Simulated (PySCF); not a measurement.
## Charges calculation, with input and output: BP

- system: BP (F-43m, 2 atoms in the cell)
- method: Kohn-Sham DFT of a periodic cell in Gaussian orbitals, r2SCAN, DZVP-MOLOPT-MGGA/GTH-MGGA (UZH), no spin polarisation (PySCF 2.14.0)

The structure derives from an entry of the Crystallography Open Database.

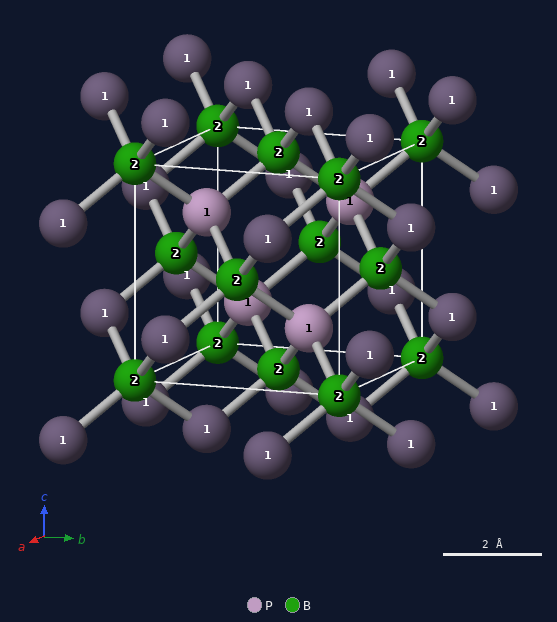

*The input geometry (ball-and-stick view of the cell 4 times as large as that of the calculation, set on its symmetry axes, seen slightly off an axis; neighbours outside the cell are drawn fainter; atoms are numbered from 1 in the order of the input).*

Near neighbours in the crystal (not all of them lie inside the picture): P has 4 B at 1.97 Å; B has 4 P at 1.97 Å.

Input:
```python
import json
import numpy as np
from pyscf.pbc import gto, scf, dft, df

cell = gto.Cell()
cell.basis = {'B': 'DZVP-MOLOPT-MGGA-GTH-q3', 'P': 'DZVP-MOLOPT-MGGA-GTH-q5'}
cell.pseudo = {'B': 'GTH-MGGA-q3', 'P': 'GTH-MGGA-q5'}
cell.fromfile('BP.xyz')
cell.ke_cutoff = 109  # hartree
cell.exp_to_discard = 0.02
cell.precision = 1e-08
cell.space_group_symmetry = True
cell.symmorphic = False
cell.max_memory = 5040  # MB
cell.verbose = 4
cell.build()

res = {}
kpts = cell.make_kpts([3, 3, 3], space_group_symmetry=True, time_reversal_symmetry=True)
cell.space_group_symmetry = False  # the mesh holds the operations; no search on the supercells of the integral code
mf = dft.KRKS(cell, kpts, xc='r2scan')
mf = mf.multigrid_numint()
mf = mf.smearing(sigma=0.00183747, method='fermi')  # hartree
mf.conv_tol = 1e-07
mf.max_cycle = 60

mf.kernel()
res.update(converged=bool(mf.converged), e_tot=mf.e_tot, nelec=cell.nelectron, nao=cell.nao, mesh=list(map(int, cell.mesh)), a=cell.lattice_vectors().tolist(), coords=cell.atom_coords().tolist(),
           mo_energy=[np.real(x).tolist() for x in mf.mo_energy], mo_occ=[np.real(x).tolist() for x in mf.mo_occ])
res.update(e_free=mf.e_free, e_zero=mf.e_zero)
res.update(kpts=kpts.kpts_scaled_ibz.tolist(), weights=kpts.weights_ibz.tolist())
res['parts'] = {k: float(np.real(v)) for k, v in mf.scf_summary.items() if np.isscalar(v)}
json.dump(res, open('results.json', 'w'))
if not mf.converged:
    raise SystemExit('SCF not converged')

print('levels (eV)')
for i, kp in enumerate(res['kpts'][:40]):
    print('k %7.4f %7.4f %7.4f  ' % tuple(kp), ' '.join('%.3f' % (x * 27.211386) for x in res['mo_energy'][i][:9]))

mf = mf.to_khf()  # unfold to the whole mesh
kpts = mf.kpts
# Mulliken populations
dm, s = np.asarray(mf.make_rdm1()), np.asarray(mf.get_ovlp())
sites = cell.aoslice_by_atom()[:, 2:]
tot = np.einsum('kij,kji->i', dm, s).real / len(kpts)
res['mulliken'] = [cell.atom_charge(i) - tot[a0:a1].sum() for i, (a0, a1) in enumerate(sites)]
print('Mulliken charges', np.round(res['mulliken'], 5))
res['meta_lowdin'] = mf.mulliken_meta()[1].tolist()
res['done'] = True
json.dump(res, open('results.json', 'w'))
```

File BP.xyz:
```
2
Lattice="0.0000000000 2.2690000000 2.2690000000 2.2690000000 0.0000000000 2.2690000000 2.2690000000 2.2690000000 0.0000000000" Properties=species:S:1:pos:R:3 pbc="T T T"
P      3.4035000000      3.4035000000      3.4035000000
B      0.0000000000      0.0000000000      0.0000000000
```

Hardware: 4 threads of Arm Neoverse V1, 24 GiB of memory available, shared host.

Launched with:
```bash
OMP_NUM_THREADS=4 python -u run.py > log
```

What the program printed:
```
Discarded 0 diffused primitive functions, 0 contracted functions
time reversal: True
k-points in IBZ                         weights
  0:  0.000000,  0.000000,  0.000000    1/27
  1:  0.666667,  0.666667,  0.000000    6/27
  2:  0.666667,  0.666667,  0.333333    12/27
  3:  0.666667,  0.666667,  0.666667    8/27

******** <class 'pyscf.pbc.scf.smearing.SmearingKsymAdaptedKRKS'> ********
method = SmearingKsymAdaptedKRKS
initial guess = minao
damping factor = 0
level_shift factor = 0
DIIS = <class 'pyscf.scf.diis.CDIIS'>
diis_start_cycle = 1
diis_space = 8
diis_damp = 0
SCF conv_tol = 1e-07
SCF conv_tol_grad = None
SCF max_cycles = 60
direct_scf = True
direct_scf_tol = 1e-13

******** PBC SCF flags ********
N kpts (BZ) = 27
N kpts (IBZ) = 4
Exchange divergence treatment (exxdiv) = ewald
    madelung (= occupied orbital energy shift) = 0.17821393600943486
    Total energy shift due to Ewald probe charge = -1/2 * Nelec*madelung = -0.712855744038
DF object = <pyscf.pbc.df.fft.FFTDF object>
XC functionals = r2scan
small_rho_cutoff = 0
Uniform grid, mesh = [31 31 31]
Set gradient conv threshold to 0.000316228
nelec by numeric integration = 7.999959565703188
init E= -9.48879559690363
    sigma = 0.00183747  Optimized mu = 0.35780210304  entropy = 1.1628750621e-07
nelec by numeric integration = 7.99999999999995
    Total E(T) = -9.41819442954191  Free energy = -9.41819442975559  E0 = -9.41819442964875
cycle= 1 E= -9.41819442954191  delta_E= 0.0706  |g|= 0.221  |ddm|=  6.5
    sigma = 0.00183747  Optimized mu = 0.375082210883  entropy = 2.28822896314e-06
nelec by numeric integration = 7.9999999999999485
    Total E(T) = -9.41809118515918  Free energy = -9.41809118936373  E0 = -9.41809118726146
cycle= 2 E= -9.41809118515918  delta_E= 0.000103  |g|= 0.231  |ddm|=  1.5
    sigma = 0.00183747  Optimized mu = 0.371705525454  entropy = 1.00823626072e-06
nelec by numeric integration = 7.999999999999953
    Total E(T) = -9.42389165227494  Free energy = -9.42389165412755  E0 = -9.42389165320125
cycle= 3 E= -9.42389165227494  delta_E= -0.0058  |g|= 0.00622  |ddm|= 0.798
    sigma = 0.00183747  Optimized mu = 0.370944486136  entropy = 9.02870100953e-07
nelec by numeric integration = 7.99999999999995
    Total E(T) = -9.4238961222314  Free energy = -9.42389612389039  E0 = -9.42389612306089
cycle= 4 E= -9.4238961222314  delta_E= -4.47e-06  |g|= 0.000197  |ddm|= 0.0261
    sigma = 0.00183747  Optimized mu = 0.370976623615  entropy = 9.09875882179e-07
nelec by numeric integration = 7.9999999999999485
    Total E(T) = -9.42389612887607  Free energy = -9.42389613054794  E0 = -9.423896129712
cycle= 5 E= -9.42389612887607  delta_E= -6.64e-09  |g|= 1.57e-05  |ddm|= 0.000902
    sigma = 0.00183747  Optimized mu = 0.370975239649  entropy = 9.09599433803e-07
```

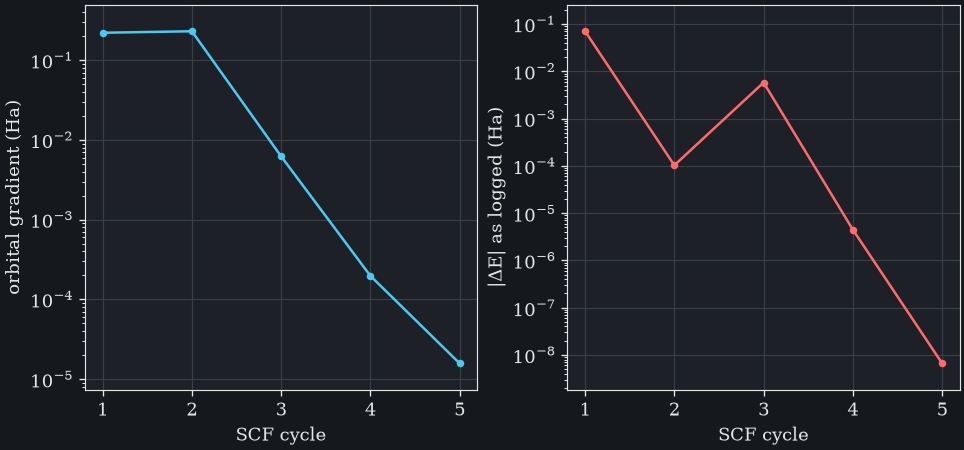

*Convergence of the self-consistent field: orbital gradient and size of the energy change against the SCF cycle.*

The residual falls almost steadily, with no more than small rises.

```
nelec by numeric integration = 7.999999999999952
    Total E(T) = -9.42389612887754  Free energy = -9.4238961305489  E0 = -9.42389612971322
Extra cycle  E= -9.42389612887754  delta_E= -1.47e-12  |g|= 1.98e-05  |ddm|= 8.63e-05
converged SCF energy = -9.42389612887754
levels (eV)
k  0.0000  0.0000  0.0000   -6.992 9.297 9.297 9.297 12.875 12.875 12.875 17.416 23.617
k  0.6667  0.6667  0.0000   -4.280 3.325 5.564 5.564 10.927 13.579 19.652 19.652 25.597
k  0.6667  0.6667  0.3333   -2.342 0.938 2.619 6.025 12.370 18.564 18.755 19.966 21.113
k  0.6667  0.6667  0.6667   -4.991 2.161 7.710 7.710 13.598 14.605 14.605 21.591 24.263
Mulliken charges [ 0.40699 -0.40699]
 ** Mulliken pop on meta-lowdin orthogonal AOs **
 ** Mulliken pop  **
pop of  0 P 3s            1.20439
pop of  0 P 4s            0.00157
pop of  0 P 3px           1.06362
pop of  0 P 3py           1.06362
pop of  0 P 3pz           1.06362
pop of  0 P 4px           0.00050
pop of  0 P 4py           0.00050
pop of  0 P 4pz           0.00050
pop of  0 P 3dxy          0.01043
pop of  0 P 3dyz          0.01043
pop of  0 P 3dz^2         0.00332
pop of  0 P 3dxz          0.01043
pop of  0 P 3dx2-y2       0.00332
pop of  1 B 2s            0.86220
pop of  1 B 3s            0.00063
pop of  1 B 2px           0.89818
pop of  1 B 2py           0.89818
pop of  1 B 2pz           0.89818
pop of  1 B 3px           0.00092
pop of  1 B 3py           0.00092
pop of  1 B 3pz           0.00092
pop of  1 B 3dxy          0.00108
pop of  1 B 3dyz          0.00108
pop of  1 B 3dz^2         0.00020
pop of  1 B 3dxz          0.00108
pop of  1 B 3dx2-y2       0.00020
 ** Mulliken atomic charges  **
charge of    0P =      0.56376
charge of    1B =     -0.56376
```

Key numbers:

- outcome: converged
- space group (tolerance 0.01 Å): F-43m (216)
- electrons treated: 8
- free energy: −256.4373 eV
- total energy: −256.4373 eV
- Fermi energy of the self-consistent step: 10.095 eV
- gap on the k-point mesh: 1.63 eV
- wall time: 47 s (CPU time 2.8 min)
- peak memory: 1.4 GiB

Notes:

The k-point mesh is coarse for a cell of this size, so the results may not be converged.
